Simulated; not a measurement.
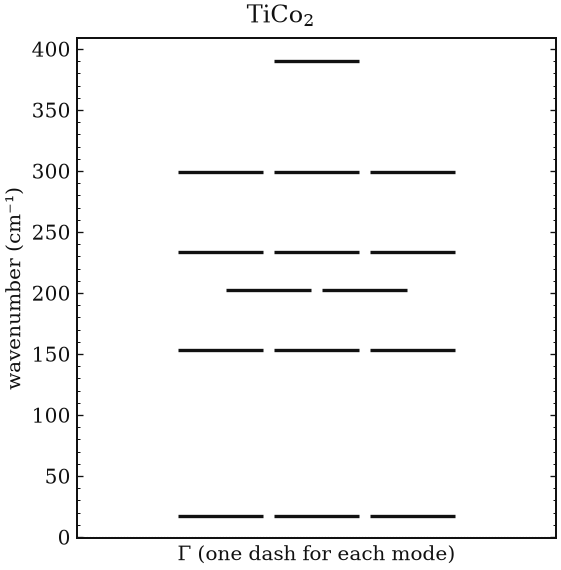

The plot gives the computed zone-centre optical phonon frequencies (the three acoustic modes are left out) for TiCo₂, space group Fd-3m (No. 227).

The given structure:
```
Ti Co
1.0
     0.00000    3.26892    3.26892
     3.26892    0.00000    3.26892
     3.26892    3.26892    0.00000
Ti Co
2 4
Direct
  0.50000 0.50000 0.50000
  0.75000 0.75000 0.75000
  0.12500 0.12500 0.12500
  0.62500 0.12500 0.12500
  0.12500 0.12500 0.62500
  0.12500 0.62500 0.12500
```

Computed with an electronic-structure code: harmonic phonon frequencies at the zone centre with atoms at rest in the given cell, without the long-range term of polar modes, the three translations left out, imaginary frequencies are negative; plane waves with PAW datasets, Γ-centred k mesh. Level: LDA, no spin polarisation.

```json
{"setting": "wave cutoff", "value": "420 eV"}
{"setting": "k mesh", "value": "10×10×10"}
{"setting": "occupations", "value": "Fermi–Dirac"}
{"setting": "smearing width", "value": "0.15 eV"}
{"setting": "volume relative to the relaxed cell", "value": "1.02"}
{"setting": "phonon method", "value": "linear response"}
```

This calculation gives: highest mode 390.1 cm⁻¹ and lowest optical mode 17.6 cm⁻¹.

Now the cell is compressed by 4.2 % in volume, to 11.15 Å³/atom. How do these quantities change?

The highest mode rises from 390.1 to 426.9 cm⁻¹ (+9.4 %) and the lowest optical mode goes from 17.6 to 28.0i cm⁻¹. The shift of the highest mode amounts to a Grüneisen parameter of 2.10. The change makes the structure dynamically unstable.

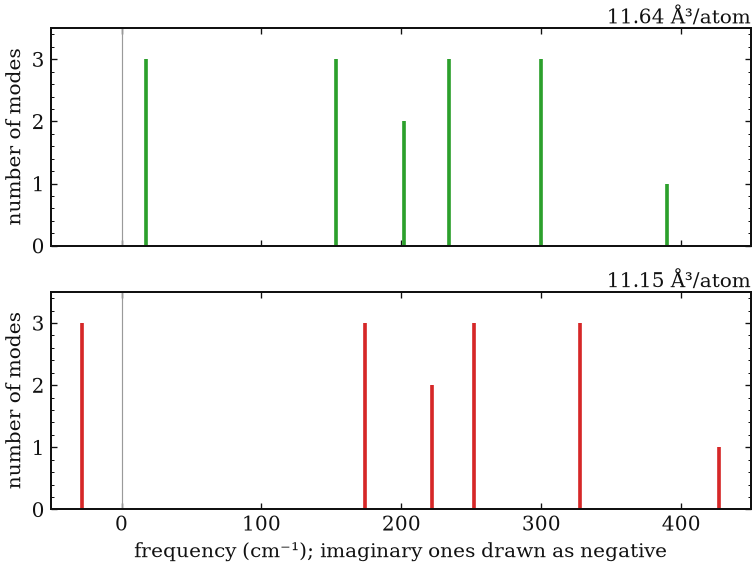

The two results together.

For both, limits of the calculation: metal sensitive to the k mesh; no spin polarisation, a magnetic state may lie lower.

Cost: of two timed runs behind this (LDA phonon), the shorter took 6.4 min of wall time and the longer 7.2 min, on 2 threads of Intel Xeon at 2.5 GHz (Skylake/Cascade Lake). Launch command: `dft run input.yaml --threads 2 --pin off --max-ram 6144MiB --backend cpu --events-out ev --progress --plain --runs-dir out`. The hosts were shared, and the program was a development build.
